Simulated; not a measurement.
Consider Si.

Input file:

```
crystal:
  lattice:
    - [0.0, 0.0, 2.4937990725]
    - [2.6290009028, 0.0, 0.0]
    - [-1.0e-10, 4.5535631368, 0.0]
  atoms:
    - { symbol: Si, position: [0.0, 0.0427919214, 0.0] }
    - { symbol: Si, position: [0.0, 0.4572080786, 0.5] }
basis:
  ecutwfc: 500
kpoints:
  mp_grid: { grid: [24, 22, 14] }
hamiltonian:
  xc: r2scan
scf:
  occupations: { method: gaussian, width: 0.15 }
output:
  forces: true
  stress: true
  eigenvalues: true
  write_density: true
  write_potential: true
  elf: true
  volumetric_format: npy
```

Run with:

```sh
dft run input.yaml --threads 2 --pin off --max-ram 5120MiB --backend cpu --events-out ev --progress --plain --runs-dir out
```

Below, planes, directions and counts refer to the conventional cell (a = 4.55 Å, b = 2.49 Å, c = 2.63 Å, α = 90.00°, β = 90.00°, γ = 90.00°).

Space group Pmma; a cell that goes back to a database of computed crystals (as listed there, or changed since), not necessarily the ambient phase.

All numbers below come from DFT r2SCAN, scalar-relativistic, plane waves, PAW.

Question: What will maps of the valence pseudo-density and electron localisation function show?

Answer: Si–Si (2.49 Å): the density is about 0.45 e/Å³ at the midpoint; the ELF peaks at about 0.90 between the atoms.

Question: Metal or insulator at this level of theory?

Answer: It is gapless in this calculation (a metal or semimetal).

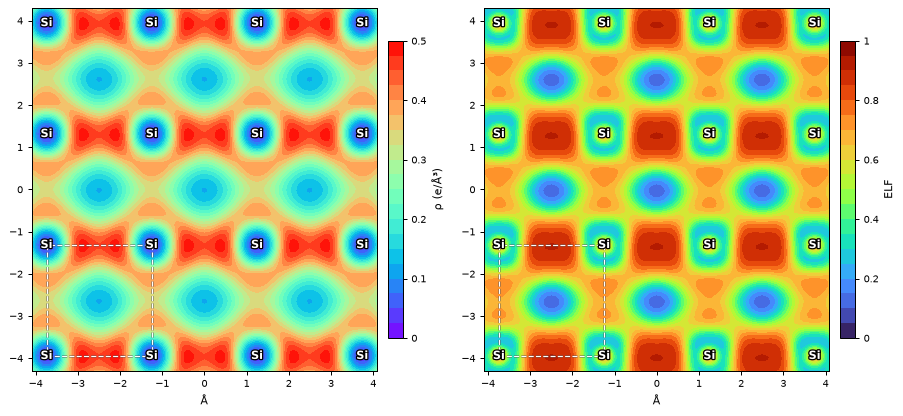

Computed valence pseudo-density and electron localisation function on the (100) plane of the conventional cell, in this order. 

In a PAW calculation such maps are meaningful between the atoms, not at the nuclei.

Time and hardware: the r2SCAN single point behind this (2 atoms in its input) took 16 s on 2 threads of Intel Xeon Platinum 8488C (Sapphire Rapids), with a peak memory of 0.74 GiB. The host was shared, so the time is rough. The program was a development build.
